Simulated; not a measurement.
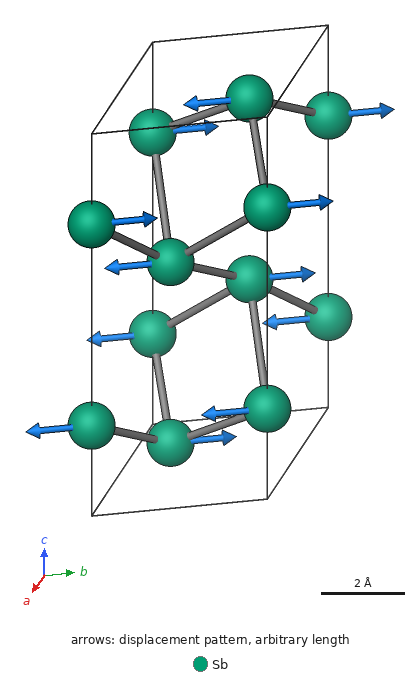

The lowest optical mode of a crystal of Sb, space group R-3m (No. 166), at the zone centre. The blue arrows are the displacements of the atoms (eigenvector over the root of the mass), of arbitrary overall length and sign. Style: ball-and-stick. Shown: the conventional cell (3 times the calculation's cell), from a free direction. Lengths and directions refer to the drawn axes.

Theory: DFT PBEsol, scalar-relativistic, plane waves, PAW. (plane-wave cutoff 420 eV; k-point mesh 12 × 12 × 12; occupations fermi dirac; smearing width 0.15 eV; no spin polarisation)

The frequencies depend somewhat on the k-mesh and the smearing.

Is the structure stable against all modes at this point?

Answer. Yes: this softest mode has a real frequency, and so have all others here. That speaks for this wave vector alone: the rest of the zone isn't judged here. This is the E_g mode (doubly degenerate; one member of the set is drawn) at 83 cm⁻¹, the lowest optical level, Raman-active by symmetry. All motion is along b; atoms of one kind move against one another, with no net shift of their sublattice.

Time and hardware: the PBEsol phonon run behind this took 1.9 min (wall time) on one thread of Arm Neoverse V2, with a peak memory of 1.8 GiB. Command: `dft run input.yaml --threads 1 --pin off --max-ram 4096MiB --backend cpu --events-out ev --progress --plain --runs-dir out`. The host was shared, so the time is rough. The program was a development build.
